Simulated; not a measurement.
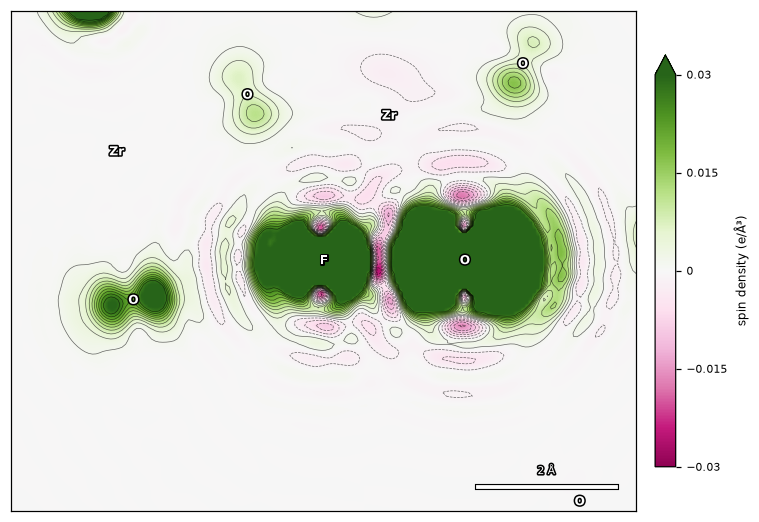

*Interstitial F in ZrO2 (48-site supercell, relaxed). Spin density (up less down): a map on a plane through the defect site (centre) and two of its neighbours; periodic copies of the defect may show near the edges.*

Host space group I4_1/amd; k mesh 2×2×1, Gaussian smearing of 0.05 eV; spin-polarised. The F atom has relaxed 1.3 Å away from where it was put; distances are from its end position. The host cell comes from a database of computed structures, not from a measurement. Periodic copies of the defect are only 8.3 Å apart, so its states may overlap. The defect started at one place with small seeded moments; other sites and spin states weren't tried.

Level of theory: DFT PBE, scalar-relativistic, plane waves, PAW.

Core electrons are frozen (PAW), so the fields are smoothed inside the atomic spheres.

**How large is the moment, and where does it sit?**

The supercell carries 1.0 μB.
- The unpaired spin is localised: about 95 % of it stands above the even share that like atoms far from the site hold, and about 90 % lies on the eleven atoms within 2.9 Å of the site, out of 49. The largest shares are on one O atom 2.1 Å from the site (70 %) and the F atom at the site (20 %).
- Shares are sums over atomic cells sized by the Bader volumes.

Run times: 3.2 min (neutral defect) and 9.2 s (perfect supercell), on 4 threads of Arm Neoverse V1, on a shared host.
